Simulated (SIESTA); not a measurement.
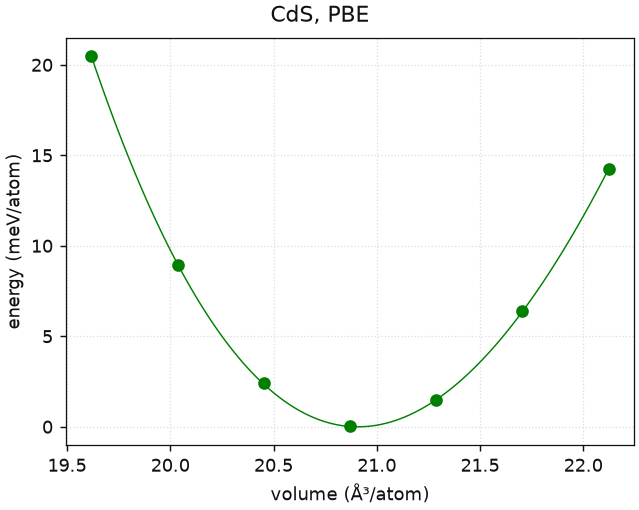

The picture above shows the energy against volume for CdS, space group Fm-3m (No. 225).

The given structure:
```cif
data_structure
_symmetry_space_group_name_H-M 'P 1'
_symmetry_Int_Tables_number 1
_cell_length_a 3.8937
_cell_length_b 3.8937
_cell_length_c 3.8937
_cell_angle_alpha 60.000
_cell_angle_beta 60.000
_cell_angle_gamma 60.000
_cell_volume 41.74
loop_
_atom_site_label
_atom_site_type_symbol
_atom_site_fract_x
_atom_site_fract_y
_atom_site_fract_z
_atom_site_occupancy
Cd1 Cd 0.00000 0.00000 0.00000 1
S1 S 0.50000 0.50000 0.50000 1
```

Calculation (SIESTA 5.4.2): DFT in numerical atomic orbitals with pseudopotentials, no spin polarisation; energies at scaled volumes of the given cell, shape and fractions fixed, counted from the fit's minimum, third-order Birch-Murnaghan fit. Level: PBE.

```csv
setting,value
k mesh,8×8×8
occupations,Fermi–Dirac
smearing width,0.05 eV
potentials,PseudoDojo 0.4 standard NC
program settings,"basis DZP, mesh cutoff 800 Ry"
```

This calculation gives: equilibrium volume 20.91 Å³/atom and bulk modulus 72.5 GPa.

Now Cd is replaced by Zr on all its sites, which gives ZrS in the same structure. The second calculation uses k mesh 9×9×9. What happens?

The equilibrium volume falls from 20.91 to 18.18 Å³/atom (−13 %) and the bulk modulus rises from 72.5 to 130.7 GPa (+80 %).

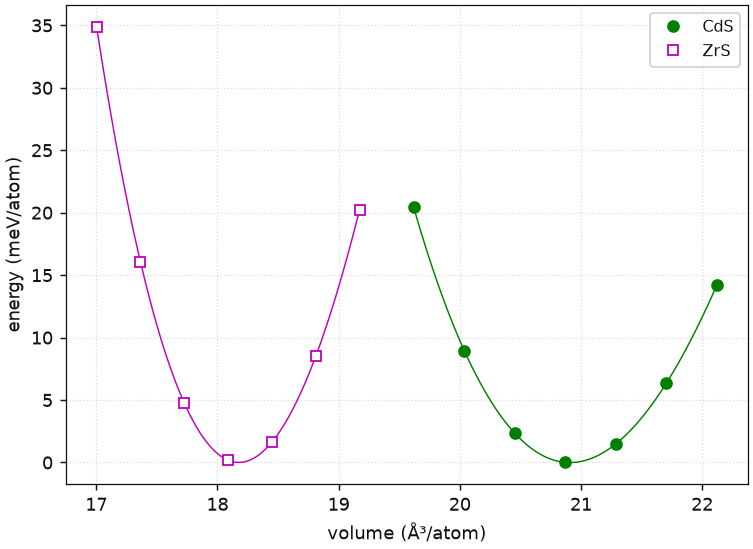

The two results together.

V0 and the bulk modulus come from third-order Birch–Murnaghan fits.

Of two timed runs behind this (PBE equation of state; inputs of 2 atoms), the shorter took 3 min of wall time and the longer 5.2 min, on one thread of Arm Neoverse V1 or Arm Neoverse V2. The hosts were shared with other jobs.
